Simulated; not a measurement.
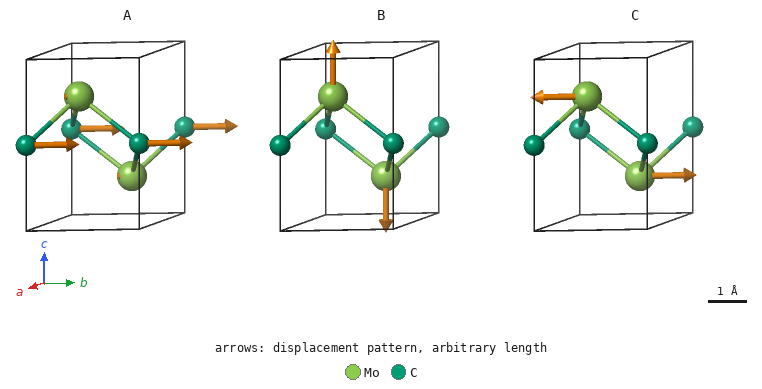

Modes of crystalline Mo₂C, space group P-3m1 (No. 164), at the zone centre (one member of each degenerate set). Displacements are drawn as orange arrows; their common scale and sign are arbitrary. Style: ball-and-stick. Shown: the cell of the calculation, slightly off an axis.

All numbers below come from an electronic-structure code, DFT PBE, scalar-relativistic, plane waves, PAW.

The frequencies depend somewhat on the k-mesh and the smearing.

Question: Give the symmetry species and the selection rules of each.

Answer: A is E_u, infrared-active by symmetry (601 cm⁻¹). B is A₁g, Raman-active by symmetry (284 cm⁻¹). C is E_g, Raman-active by symmetry (179 cm⁻¹). The crystal has a centre of inversion, so no mode is both. In a metal the free carriers screen the infrared response.

Limits of the set-up: without a dispersion correction the spacing of layers or molecules that only dispersion holds together is unreliable.

The PBE phonon run behind this needed 7.3 min of wall time on one thread of Intel Xeon Platinum 8259CL (Skylake/Cascade Lake), with a peak memory of 1.8 GiB. The host was shared, so the time is rough. The program was a development build.
